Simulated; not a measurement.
The calculation's input:

```
crystal:
  lattice:
    - [3.2218469041, 0.0, 0.0]
    - [-1.6109234521, 2.7902012661, 0.0]
    - [0.0, 0.0, 5.2339814801]
  atoms:
    - { symbol: Ga, position: [0.6666666667, 0.3333333333, 0.5] }
    - { symbol: Ga, position: [0.3333333333, 0.6666666667, 0.0] }
    - { symbol: "N", position: [0.6666666667, 0.3333333333, 0.875] }
    - { symbol: "N", position: [0.3333333333, 0.6666666667, 0.375] }
hamiltonian:
  xc: r2scan
  pseudopotentials: { kind: paw }
  dispersion: d4
kpoints:
  mp_grid: { grid: [10, 10, 5] }
scf:
  occupations: { method: fermi_dirac, width: 0.05 }
output:
  forces: true
  stress: true
  eigenvalues: true
  write_density: true
  write_potential: true
  elf: true
  volumetric_format: npy
```

Launched as:

```sh
dft run input.yaml --threads 2 --pin off --max-ram 5120MiB --backend cpu --events-out ev --progress --plain --runs-dir out
```

Below, planes, directions and counts refer to the conventional cell (a = 3.22 Å, b = 3.22 Å, c = 5.23 Å, α = 90.00°, β = 90.00°, γ = 120.00°).

Space group P6₃mc; computed pressure about −8 GPa in this cell.

All numbers below come from an electronic-structure code, Kohn-Sham DFT of a periodic cell, r2SCAN with D4, built-in PAW.

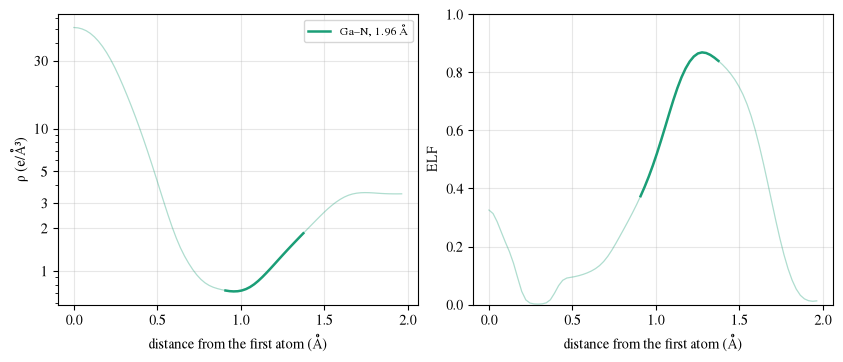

GaN. Valence charge density (pseudo) and ELF along straight lines between neighbouring atoms. Thin, pale parts lie inside the atomic spheres.

The density is the valence pseudo-density of a PAW calculation; it isn't the true density close to the nuclei.

Q: What can be read from the curves?

A: Ga–N (1.96 Å): the density is about 0.72 e/Å³ at the midpoint; the ELF peaks at about 0.85 in the valence shell of N, 0.7 Å from its nucleus, and is about 0.50 at the midpoint.

Cost: a run of the r2SCAN+D4 single point behind this (4 atoms in its input) needed 3.9 s (wall time) on 2 threads of Intel Xeon 6975P-C (Granite Rapids), with a peak memory of 0.49 GiB. The host was shared with other jobs. The program was a development build.
